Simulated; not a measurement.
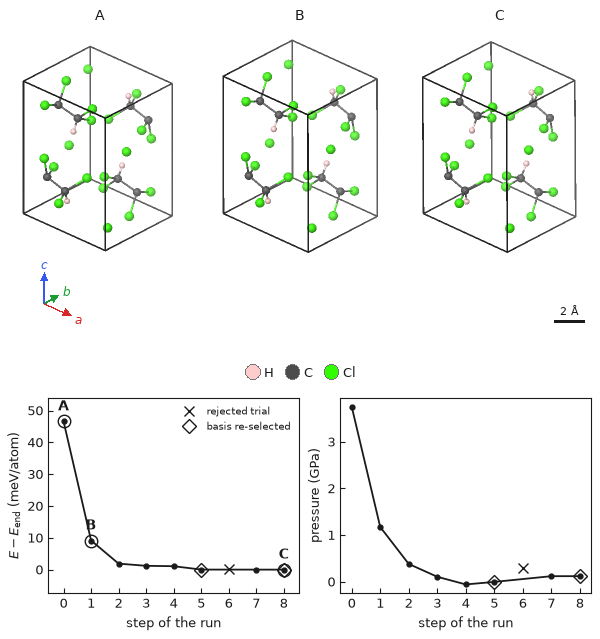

Frames of a relaxation of crystalline HC$_{2}$Cl$_{5}$ (set up in P2_1/c) (coarse preliminary run), marked on the history of the run. Style: ball-and-stick. Shown: the cell of the calculation, slightly off an axis.

All numbers below come from an electronic-structure code, DFT PBE+D3(BJ), scalar-relativistic, plane waves, PAW. Set-up: plane-wave cutoff 420 eV; k-point mesh 4 × 2 × 2; occupations gaussian; smearing width 0.1 eV; no spin polarisation; cell and atoms relaxed; force threshold 0.05 eV/Å; at most 70 steps.

What happens along the run?

Answer. Over 5 accepted moves (8 points after the start) the energy falls by 46.6 meV per atom. The largest force component goes from 4.3 to 0.023 eV/Å. Pressure: 3.75 GPa at the start and 0.12 GPa at the end. The line search rejected the trial step at point 6 of the run, counted from 0. The SCF was repeated twice at an unchanged geometry on a basis and grid sized afresh for the cell, which shifted the energy by 1.1 meV per atom at most. The largest moves relative to the cell, 0.16 Å, are those of H atoms. By element the largest moves are H 0.16 Å, Cl 0.08 Å, C 0.07 Å. Cell: a 6.379 → 6.550 Å (+2.7 %), b 11.220 → 11.486 Å (+2.4 %), c 9.213 → 9.476 Å (+2.8 %), β 108.3° → 109.0°. Volume +7.6 %. Among the contacts that change: C–H 0.981 → 1.095 Å, C–C 1.612 → 1.551 Å, C–Cl 1.749 → 1.786 Å, C–Cl 1.758 → 1.774 Å. Bond angles that change, for instance: C–C–Cl 108.3° → 111.5°. The space group stays P2_1/c (No. 14). Energy changes below include the shifts from bases selected anew. From step 0 to 1: Cl atoms move most (0.10 Å), volume +11.1 %, energy −37.4 meV per atom. From step 1 to 8: H atoms move most (0.07 Å), volume −3.1 %, energy −9.1 meV per atom.

```csv
step,"E − E(0), meV/atom","largest force component, eV/Å","pressure, GPa","volume, Å³/atom",note
0,0.00,4.2558,3.75,19.568,
1,-37.42,0.9857,1.17,21.732,
2,-44.68,0.4139,0.38,20.920,
3,-45.37,0.1208,0.11,21.046,
4,-45.49,0.0464,-0.06,21.060,
5,-46.55,0.0512,0.00,21.060,"same geometry, new basis"
6,-46.47,0.0906,0.30,21.060,rejected
7,-46.56,0.0226,0.12,21.060,
8,-46.56,0.0226,0.12,21.060,"same geometry, new basis"
```

Run time: a run of the PBE+D3(BJ) cell relaxation behind this (32 atoms in its input) took 1.8 min on 8 threads of Arm Neoverse V2. The command was `dft run input.yaml --threads 8 --pin off --max-ram 16384MiB --backend cpu --events-out ev --progress --plain --runs-dir out`. The host was shared, and the program was a development build.
